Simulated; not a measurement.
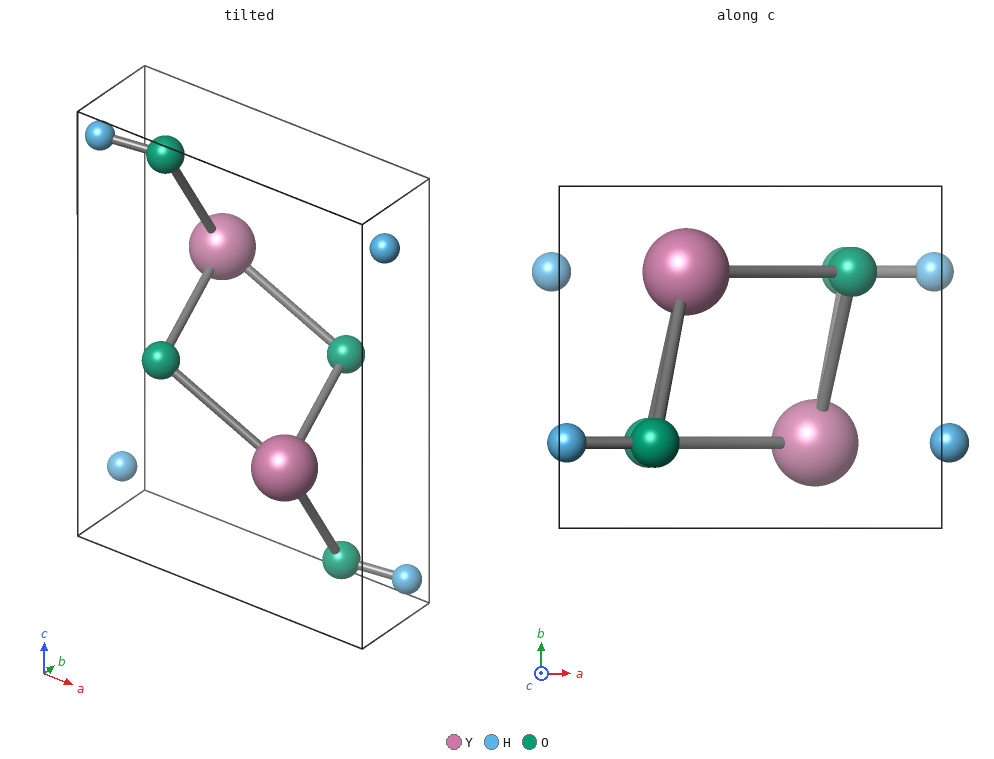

An orthographic ball-and-stick view of the structure, slightly off an axis and along the c axis. The frame is the conventional unit cell; atoms at its boundary are shown with their periodic copies.

YHO2, space group P2_1/m (No. 11), a = 4.303 Å, b = 3.638 Å, c = 5.964 Å, α = 90.00°, β = 108.95°, γ = 90.00°. Its origin is a structure listed in the Materials Project. Earlier steps of the study, as a rule a relaxation of our own, may have changed the cell and positions, so they can lie some per cent off the listed ones. It was run through an electronic-structure code as a DFT input.

This one geometry was computed with an electronic-structure code (DFT, plane waves, PAW) at five levels of theory: PBE, PBE with spin-orbit coupling, r2SCAN, HSE06 and PBE0. It was relaxed beforehand with r2SCAN.

Which level gives the highest pressure at this volume, and what does that say about its equilibrium volume?

Answer. Highest: PBE (2.7 GPa) and PBE with spin-orbit coupling (2.7 GPa), which points to the largest equilibrium volume. Lowest, with the smallest volume: HSE06 (-0.7 GPa) and PBE0 (-0.7 GPa). Levels within 0.5 GPa of each other can't be told apart.

How does the band gap change with the level of theory?

Answer. PBE with spin-orbit coupling: a gap of 4.24 eV, indirect; PBE: a gap of 4.24 eV, indirect; r2SCAN: a gap of 4.78 eV, indirect; HSE06: a gap of 5.78 eV, indirect; PBE0: a gap of 6.51 eV, indirect.

Collect the results in a table.

Answer.
| level | cutoff (eV) | k-mesh of the run's cell | gap (eV) | pressure (GPa) |
| --- | --- | --- | --- | --- |
| PBE | 420 | 6×8×4 | 4.24 | 2.7 |
| PBE with spin-orbit coupling | 420 | 6×8×4 | 4.24 | 2.7 |
| r2SCAN | 500 | 6×8×4 | 4.78 | 0.0 |
| HSE06 | 420 | 4×4×4 | 5.78 | -0.7 |
| PBE0 | 420 | 4×4×4 | 6.51 | -0.7 |

Gaps are taken on the k-mesh or band path of each run.

Run times: 5 timed runs behind this (inputs of 8 atoms) needed 6.4 to 88 s of wall time each (median 26 s), on 4 threads of Intel Xeon Platinum 8375C (Ice Lake). Among them: PBE band structure, 6.4 s; r2SCAN single point, 9.9 s; HSE06 single point, 86 s; PBE0 single point, 88 s. Launch command: `dft run input.yaml --threads 4 --pin off --max-ram 5529MiB --backend cpu --events-out ev --progress --plain --runs-dir out`. Each time covers all that its run computed. The hosts were shared, and the program was a development build.
